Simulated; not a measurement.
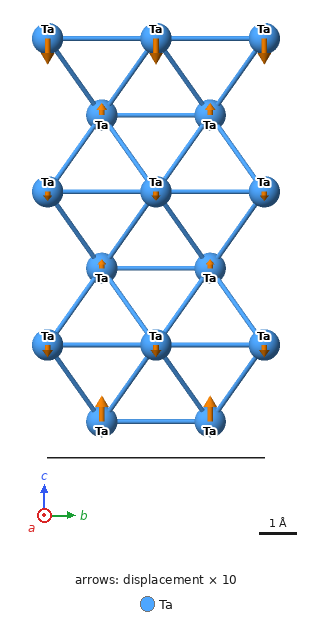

A (1 0 0) slab of Ta as cut from the relaxed bulk. The orange arrows show how the atoms are displaced, magnified 10 times. A ball-and-stick model of the 3 × 2 repeat of the cell, outlined in the plane, without the vacuum, seen along the a axis.

Computed with an electronic-structure code, DFT PBE, scalar-relativistic, plane waves, PAW. Settings: plane-wave cutoff 420 eV; occupations gaussian; smearing width 0.1 eV; no spin polarisation. The k-mesh is chosen for each cell (12×12×16, 12×12×1).

### What was done to the structure, and with what result?

The atoms of the slab are relaxed at the bulk's in-plane cell. The surface energy (mean of the two faces) falls from 2.39 to 2.30 J/m². The top spacing, between the Ta and Ta planes, goes from 2.11 to 2.00 Å (−5.1 %), the bottom one (Ta to Ta) from 2.11 to 2.00 Å (−5.1 %). The lattice vectors keep their values. The largest moves relative to the structure's centre, 0.072 Å, are those of Ta atoms. Near-neighbour distances before and after: Ta–Ta 2.986 → 2.912 to 3.029 Å.

Wall time of the runs, where recorded: PBE single point (2 runs), 18 to 72 s each; PBE relaxation (6 atoms), 6.3 min. They ran on one thread of Intel Xeon at 2.5 GHz (Skylake/Cascade Lake). Each time covers all that its run computed. The hosts were shared, so the times are rough. The program was a development build.
